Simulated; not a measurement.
The structure in question:

```
In P
1.0
     4.23776   -0.03515    0.01334
    -2.14932    3.62479    0.01945
     0.02189    0.04950    6.78308
In P
2 2
Direct
  0.65948 0.33151 0.50694
  0.32796 0.65948 0.03346
  0.65668 0.29920 0.85856
  0.34794 0.67789 0.35105
```

Question: Before looking at a picture, describe the arrangement of atoms.

Answer: The structure is one of InP. The space group is P1: only translations remain. It is a distorted form of a primitive hexagonal structure, space group P6_3mc (No. 186) within 0.45 Å: wurtzite. Content of the cell: 2 In, 2 P (Z = 2). The polyhedra are InP4 tetrahedra; they share corners. Each In atom has four P in a distorted tetrahedral arrangement at 2.16 to 2.80 Å around it. P is linked to four In in a distorted tetrahedral arrangement at 2.16 to 2.80 Å. The bonds build a three-dimensional framework.

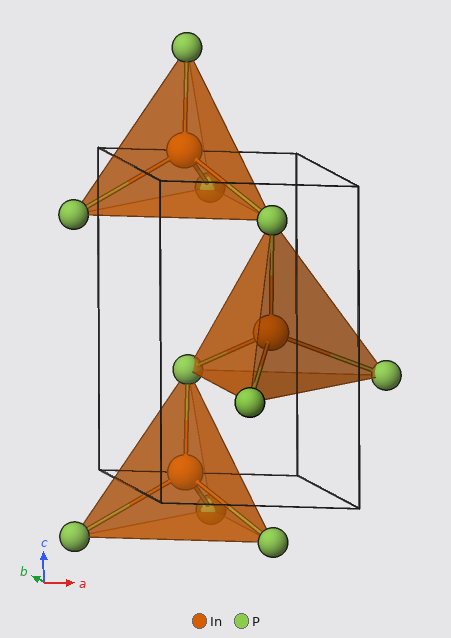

The image is a polyhedral drawing of a crystal, viewed slightly off an axis. The wireframe shows the unit cell. Some atoms of the next cells are drawn as well.

Starting structure: a structure listed in the Materials Project. The cell was then strained or its atoms displaced on purpose. A calculation with the program used it as input.

At this level of theory the cell isn't at rest (force components up to 6.3 eV/Å), so its distances can differ from those at equilibrium, the more so the softer the solid.

Time and hardware: the PBEsol single point behind this (4 atoms in its input) needed 32 s of wall time on one thread of AMD EPYC 9R45 (Zen 5), with a peak memory of 1 GiB. The command was `dft run input.yaml --threads 1 --pin off --max-ram 2560MiB --backend cpu --events-out ev --progress --plain --runs-dir out`. The host was shared, so the time is rough. The program was a development build.
